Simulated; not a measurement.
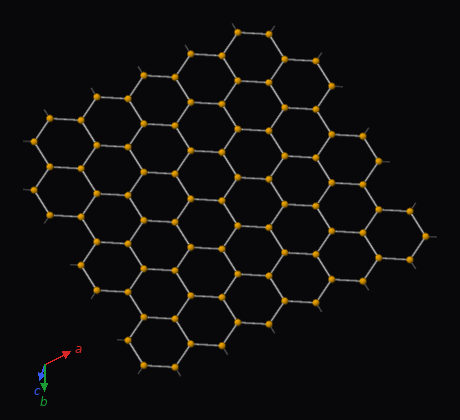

The net above was derived from one of the structures below (computed or model cells, partly hypothetical) by pruning terminal atoms and folding two-connected atoms into edges (only the bonds listed count; of a layer or chain structure one layer or chain is shown).

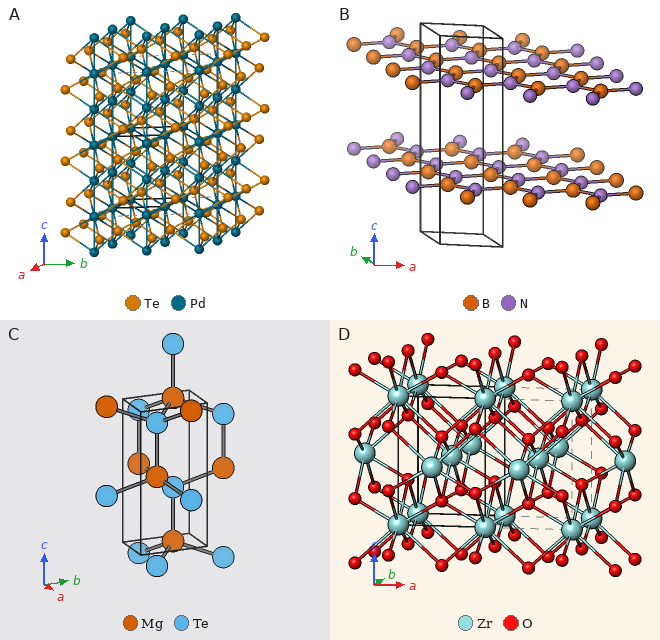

A: TePd (bonds: Pd–Pd below 3.2 Å and Pd–Te below 3.2 Å)
B: BN (bonds: B–N below 1.6 Å)
C: MgTe (bonds: Mg–Te below 3.2 Å)
D: ZrO2 (bonds: O–Zr below 2.7 Å)
All are geometries used in or obtained from electronic-structure calculations.

Question: Which structure gives this net?

Answer: B, BN: a uninodal 3-connected, two-periodic (layers) net; B and N are 3-connected nodes. It is the hcb net, known from graphene. The others give a binodal (6,8)-connected, three-periodic net (A), a uninodal 4-connected, three-periodic net (C) and a binodal (4,8)-connected, three-periodic net (D).

Run times: 4 timed runs behind this (inputs of 4 to 6 atoms) took 11 s to 1.8 min of wall time each, on 1 to 4 threads of Arm Neoverse V1 or Intel Xeon 6975P-C (Granite Rapids). The hosts were shared with other jobs. The program was a development build.
